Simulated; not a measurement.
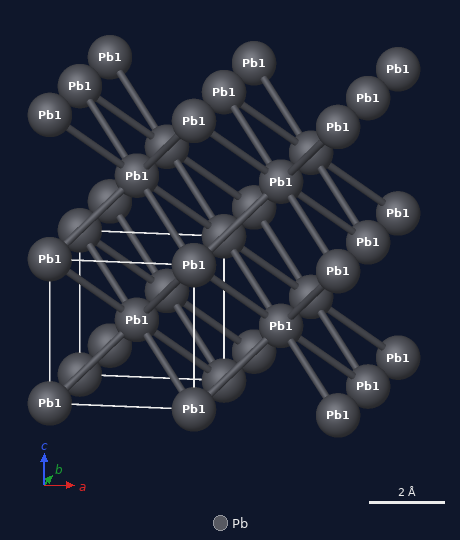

Reference structure: a symmetric starting cell of Pb. Style: ball-and-stick. Shown: the conventional cell (2 times the calculation's cell), repeated 2 × 2 × 2 with one cell outlined, slightly off an axis. Lengths and directions refer to the drawn axes.

The calculation used DFT PBE, scalar-relativistic, plane waves, PAW. Set-up: plane-wave cutoff 420 eV; k-point mesh 12 × 12 × 12; occupations gaussian; smearing width 0.1 eV; no spin polarisation.

Change: The cell is strained by +3.7 % along a and +2.2 % across it (volume +8.3 %), the atoms keeping their fractional coordinates. No relaxation follows. The starting cell wasn't computed here and needn't be at equilibrium, so pressure and forces aren't due to the change alone.

Predict the response.

The pressure is −1.6 GPa (not all of it need come from the change, since the unchanged cell can be under pressure at this level too). The principal stresses (compression positive) are −1.0 GPa along a and −1.9 GPa across it. All forces vanish by symmetry. Near-neighbour distances before and after: Pb–Pb 3.429 → 3.521 Å. The space group (tolerance 0.01 Å) goes from Im-3m (No. 229) to I4/mmm (No. 139).

Drawn alike, the variant:

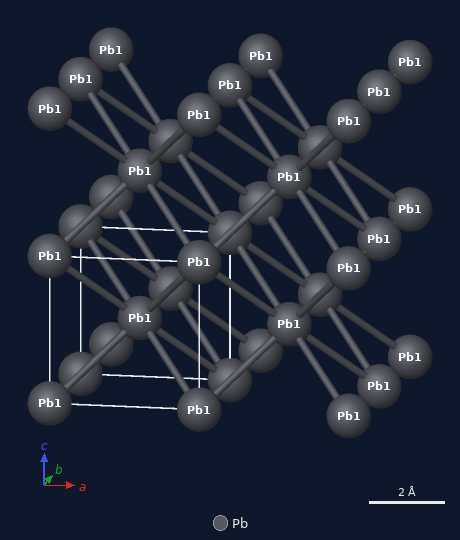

Cost: the PBE single point behind this took 9.1 s on one thread (processor not recorded). Command: `dft run input.yaml --threads 1 --pin off --max-ram 1331MiB --backend cpu --events-out ev --progress --plain --runs-dir out`. The program was a development build.
